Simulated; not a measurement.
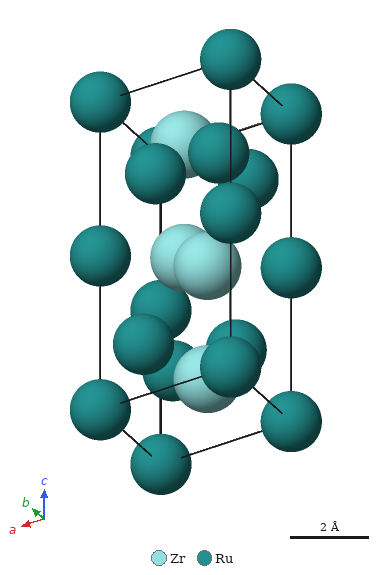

We look at a spheres-only model of the crystal from a general direction. The outline marks the conventional unit cell. Cell: a = 5.022 Å, b = 5.022 Å, c = 8.287 Å, α = 90.00°, β = 90.00°, γ = 120.00°.

Description:

- The compound is ZrRu2.
- The atoms follow space group P6_3/mmc (No. 194); the Bravais lattice is primitive hexagonal.
- The cell holds 12 atoms (4 Zr, 8 Ru), Z = 4.
- Around each Zr lie twelve Ru and four Zr (about 2.9 Å to Ru, 3.0 to 3.1 Å to Zr). Each Ru atom is coordinated by six Zr and six Ru (about 3.0 Å to Zr, 2.4 to 2.6 Å to Ru).

Provenance: a structure based on an entry of the Crystallography Open Database. It was relaxed at fixed volume with the program, DFT PBE, scalar-relativistic, plane waves, PAW.

At this level of theory the cell isn't at rest (compressed, at 25 GPa), so its distances can differ from those at equilibrium, the more so the softer the solid.

Timing: the PBE fixed-volume relaxation behind this (12 atoms in its input) needed 2 min (wall time) on 2 threads (processor not recorded). The command was `dft run input.yaml --threads 2 --pin off --max-ram 5120MiB --backend cpu --events-out ev --progress --plain --runs-dir out`. The program was a development build.
